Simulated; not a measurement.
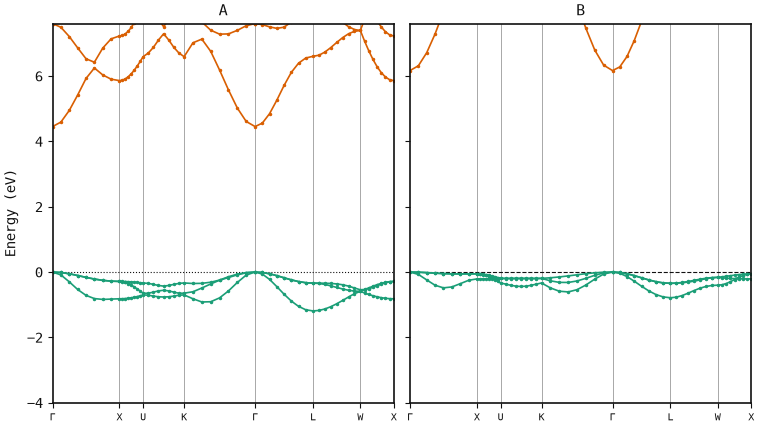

Band structures of two compounds with space group Fm-3m and 2 atoms in the cell that differ in one element, each in its own cell. Zero is the valence-band top, or the Fermi level for a metal. Method: DFT, PBE, all-electron PAW with datasets made for the crystal, scalar-relativistic, no spin polarisation.

Question: Which panel is which compound? They are KF and KBr.

Answer: A is KBr; B is KF. Gaps along the path: KF 6.17 eV (direct), at 19.1 Å³ per atom; KBr 4.45 eV (direct), at 35.7 Å³ per atom. Going from F to the heavier Br narrows the gap by 1.71 eV.

Cost: of two timed runs behind this (inputs of 2 atoms), the shorter took 6.9 s of wall time and the longer 7.2 s, on one thread of Arm Neoverse V1. The hosts were shared with other jobs. The program was a development build.
